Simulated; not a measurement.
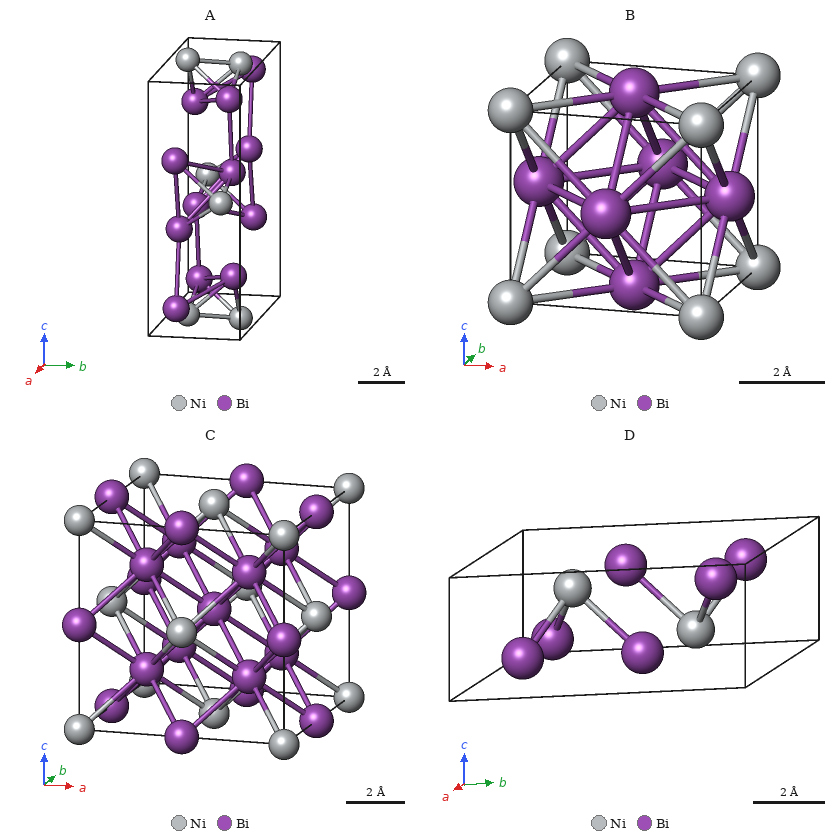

Four structures of NiBi3, each relaxed to rest (conventional cells in solid outline, small ones repeated, each panel with its own scale). Method: DFT PBE, scalar-relativistic, plane waves, PAW, without spin polarisation (spin-restricted runs, not always the ground states).

Name the structure in each panel.

A: 16 atoms a cell on a primitive orthorhombic lattice, Pnma; B: Cu₃Au (L1₂) type, Pm-3m; C: D0₃ (BiF₃ or Fe₃Al type), Fm-3m; D: 8 atoms a cell on a primitive hexagonal lattice, P6_3/mmc.

Which of these is lowest in energy, and how far above it do the others lie?

A, then D (+147 meV/atom), B (+456 meV/atom) and C (+483 meV/atom), energies at zero smearing.

Collect the results in a table.

| panel | structure | E − E(lowest) (meV/atom) | volume (Å³/atom) | gap (eV) |
| --- | --- | --- | --- | --- |
| A | Pnma | 0 | 27.1 | metal |
| D | P6_3/mmc | 147 | 29.1 | metal |
| B | Pm-3m | 456 | 26.5 | metal |
| C | Fm-3m | 483 | 26.4 | metal |

Some of these may be structure types tried for this composition rather than known phases, and the most stable form need not be among them. Gaps are taken on the k-mesh or band path of each run.

Cost: 4 timed runs behind this (PBE cell relaxation; inputs of 4 to 16 atoms) needed 19 s to 11 min of wall time each, on 1 to 4 threads of Intel Xeon Platinum 8259CL (Skylake/Cascade Lake) or Intel Xeon Platinum 8581C (Emerald Rapids). The hosts were shared, so the times are rough. The program was a development build.
